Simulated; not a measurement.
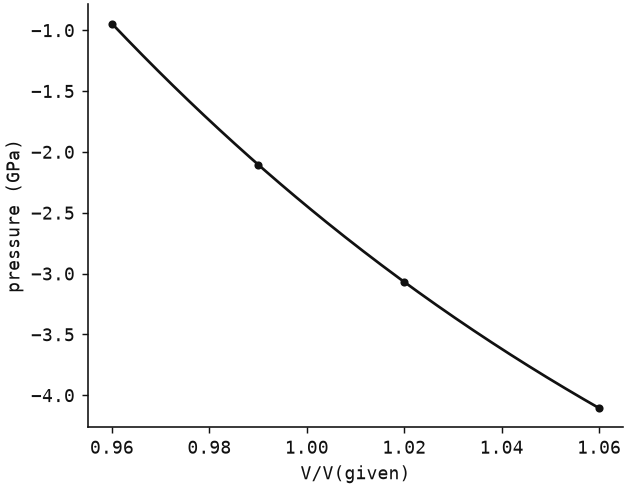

The figure shows the pressure against V/V(given) for SrPb₃, space group P4/mmm (No. 123).

Structure:
```xyz
4
Lattice="4.9550 0.0000 0.0000 0.0000 4.9550 0.0000 0.0000 0.0000 5.0250" Properties=species:S:1:pos:R:3 pbc="T T T"
Sr    0.0000    0.0000    0.0000
Pb    2.4775    2.4775    0.0000
Pb    0.0000    2.4775    2.5125
Pb    2.4775    0.0000    2.5125
```

Method: periodic Kohn-Sham DFT of a crystal at fixed atoms, scaled to the stated factor times the given cell; pressure positive in compression. Level: LDA, no spin-orbit coupling.

```json
{"setting": "method", "value": "all-electron PAW"}
{"setting": "relativity", "value": "scalar"}
{"setting": "k mesh", "value": "7×7×7"}
{"setting": "occupations", "value": "Fermi–Dirac"}
{"setting": "smearing width", "value": "0.03 eV"}
{"setting": "nucleus", "value": "Gaussian"}
```

V(given) is 30.84 Å³/atom.

From this curve and the settings, what does the calculation give for the largest field gradient Vzz at the same points?

The largest field gradient Vzz falls from 29.819 1e21 V/m² at V/V(given) 0.96 to 27.580 1e21 V/m² at 1.06.

| V/V(given) | largest field gradient Vzz (1e21 V/m²) |
| --- | --- |
| 0.96 | 29.819 |
| 0.99 | 29.152 |
| 1.02 | 28.414 |
| 1.06 | 27.580 |

Caveats: field gradient without spin-orbit coupling on heavy atoms; no gap: field gradients move with the k mesh; no spin-orbit coupling on heavy atoms; the volumes run don't bracket the minimum of the energy, so any equilibrium value is extrapolated; the atomic fractions, and in a volume scan the shape, are frozen while scaling, which makes layered, chain and framework solids too stiff.

Time and hardware: 4 timed runs behind this (inputs of 4 atoms) took 22 to 24 s of wall time each, on one thread of Arm Neoverse V1. Launch command: `dft run input.yaml --threads 1 --pin off --max-ram 4096MiB --backend cpu --events-out ev --progress --plain --runs-dir out`. The hosts were shared, so the times are rough. The program was a development build.
